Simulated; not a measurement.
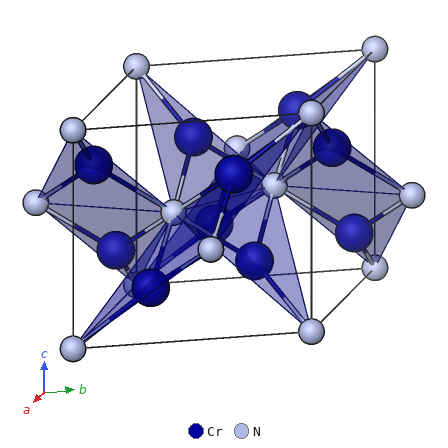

System: Cr₂N, space group P-31m (No. 162). The picture shows the conventional cell.

The cell holds 9 atoms.

How it was computed, with an electronic-structure code: volume and cell lengths of one structure relaxed by several density functionals; plane waves with PAW datasets, Γ-centred k mesh. All runs: no spin polarisation.

- occupations: Gaussian
- smearing width: 0.1 eV

The space group named is that of the starting cell.

Describe the result: the volume by functional. The cases: PBE+D3(BJ); PBE; PBEsol.

PBEsol gives 9.340 Å³/atom, PBE+D3(BJ) 9.429 Å³/atom and PBE 9.649 Å³/atom.

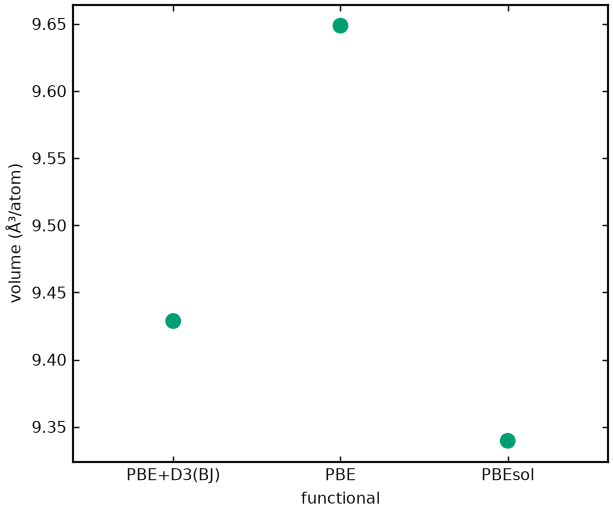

Limits of the calculation: no spin polarisation, a magnetic state may lie lower.

Cost: 3 of the runs behind this (inputs of 9 atoms) took 93 s to 3.1 min of wall time each, on 2 threads of Arm Neoverse V1. The hosts were shared, and the program was a development build.
